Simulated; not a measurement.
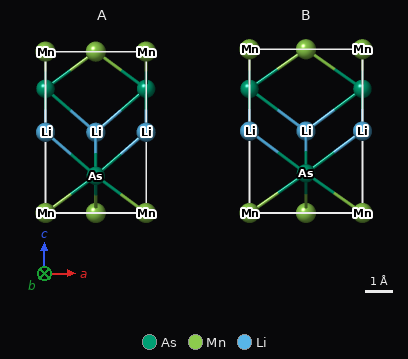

Two geometries of a crystal of LiMnAs (set up in P4/nmm), drawn at one scale. One is the start of a relaxation, the other its converged end. Style: ball-and-stick. Shown: the cell of the calculation, along the b axis.

Method: Kohn-Sham DFT of a periodic cell, PBEsol with D4, built-in PAW. (plane-wave cutoff 420 eV; k-point mesh 6 × 6 × 5; occupations fermi-dirac; smearing width 0.05 eV; collinear spin; cell and atoms relaxed; force threshold 0.01 eV/Å; at most 40 steps)

> Which of the two is the end point?

Structure A is the relaxed one. The run lets cell and atoms move. Over 7 accepted moves (8 points after the start) the energy falls by 117 meV per atom. The largest force component goes from 0.79 to 0.0003 eV/Å. Pressure: −5.86 GPa at the start and −0.01 GPa at the end. The SCF was repeated once at an unchanged geometry on a basis and grid sized afresh for the cell, which shifted the energy by 0.4 meV per atom at most. The largest moves relative to the cell, 0.071 Å, are those of As atoms. Mn and Li stay in place. The drawn cell changes as follows: a = b 4.263 → 3.796 Å (−11.0 %), c 6.179 → 6.090 Å (−1.4 %); the volume changes by −21.8 %. Some distances before and after: Mn–Mn 3.014 → 2.684 Å, As–Mn 2.604 → 2.360 Å, As–Li 2.662 → 2.510 Å. Bond angles that change, for instance: As–Li–As 106.4° → 98.2°, As–Li–As 111.0° → 115.4°, As–Mn–As 109.9° → 107.1°. The space group stays P4/nmm (No. 129). The run may lie on a higher electronic state than the lowest, so the end point isn't shown to be the ground-state structure. Cost: 2 min on 2 threads of Arm Neoverse V1, on a shared host, peak memory 0.57 GiB.
